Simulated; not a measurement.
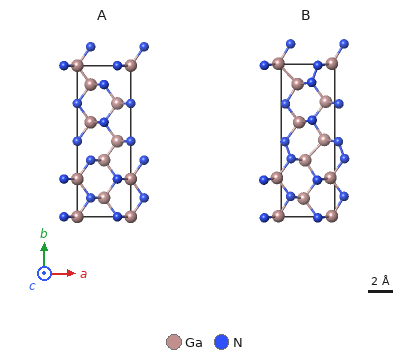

Two geometries of an interface cell of composition GaN, drawn at one scale. One is the start of a relaxation, the other its converged end. A ball-and-stick model of the cell of the calculation, reduced to other axes, seen along the c axis. Lengths and directions refer to the drawn axes.

Computed with DFT PBE, scalar-relativistic, plane waves, PAW. Settings: plane-wave cutoff 420 eV; k-point mesh 8 × 6 × 2; occupations gaussian; smearing width 0.05 eV; no spin polarisation; cell relaxed at fixed a, b, alpha, beta, gamma; force threshold 0.02 eV/Å; at most 45 steps.

> Which of the two is the end point?

Structure B is the relaxed one. Case: antiphase boundary on (1 1 0), species swapped. Over 6 accepted moves (7 points after the start) the energy falls by 4.755 eV per cell of the calculation. Largest force component: 5.3 eV/Å at the start, 0.017 eV/Å at the end. Pressure: 12.30 GPa at the start and 2.41 GPa at the end. The SCF was repeated once at an unchanged geometry on a basis and grid sized afresh for the cell, which shifted the energy by 4.8 meV per cell of the calculation at most. The largest moves relative to the cell, 0.38 Å, are those of Ga atoms. Largest moves by element: Ga 0.38 Å, N 0.37 Å. The volume changes by +0.9 %, with a unchanged at 4.548 Å, b 12.865 → 12.975 Å (+0.9 %), c unchanged at 3.216 Å. Near-neighbour distances that change, for instance: N–N 1.970 → 1.541 Å, Ga–Ga 1.970 → 2.374 Å, Ga–N 1.970 → 2.041 Å, Ga–N 1.970 → 2.011 Å. New near contacts form: N–N (1.97 → 1.54 Å). Among the angles between lasting bonds that change: Ga–N–Ga 109.5° → 102.5°, Ga–N–Ga 109.5° → 114.3°, N–Ga–N 109.5° → 114.2°. The run took 3.2 min on 2 threads of Arm Neoverse V2, with other jobs on the host, peak memory 0.83 GiB.
